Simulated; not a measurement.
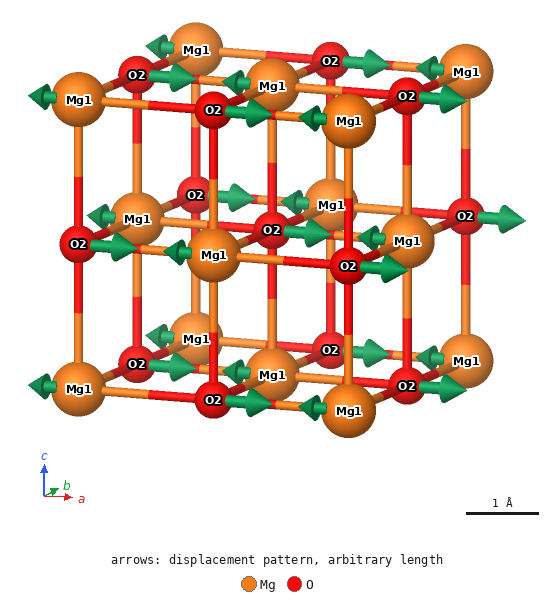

One vibrational mode of a crystal of MgO relaxed at 12 GPa at the zone centre. The green arrows give the relative displacements of the atoms. Style: ball-and-stick. Shown: the conventional cell (4 times the calculation's cell), slightly off an axis. Lengths and directions refer to the drawn axes.

The calculation used an electronic-structure code, DFT PBEsol, scalar-relativistic, plane waves, PAW. Settings: plane-wave cutoff 420 eV; k-point mesh 10 × 10 × 10; occupations fixed; target pressure 12 GPa; no spin polarisation.

Frequencies are those without the non-analytic (LO–TO) term.

Question: Give the symmetry, activity and frequency of this mode.

Answer: This is the T₁u mode (triply degenerate; one member of the set is drawn) at 55.8 meV, the only optical level, infrared-active by symmetry. The O sublattice moves against the Mg sublattice, along a; it stretches the shortest Mg–O bonds (2.06 Å); the kinetic energy is shared as O 60 %, Mg 40 %. Its infrared intensity is 27 (D/Å)²/amu for the set. The value is the transverse one; the longitudinal partner lies at 743 cm⁻¹.

Run time: the PBEsol phonon run behind this needed 5 s (wall time) on one thread of Intel Xeon 6975P-C (Granite Rapids), with a peak memory of 0.41 GiB. The command was `dft run input.yaml --threads 1 --pin off --max-ram 3072MiB --backend cpu --events-out ev --progress --plain --runs-dir out`. The host was shared, and the program was a development build.
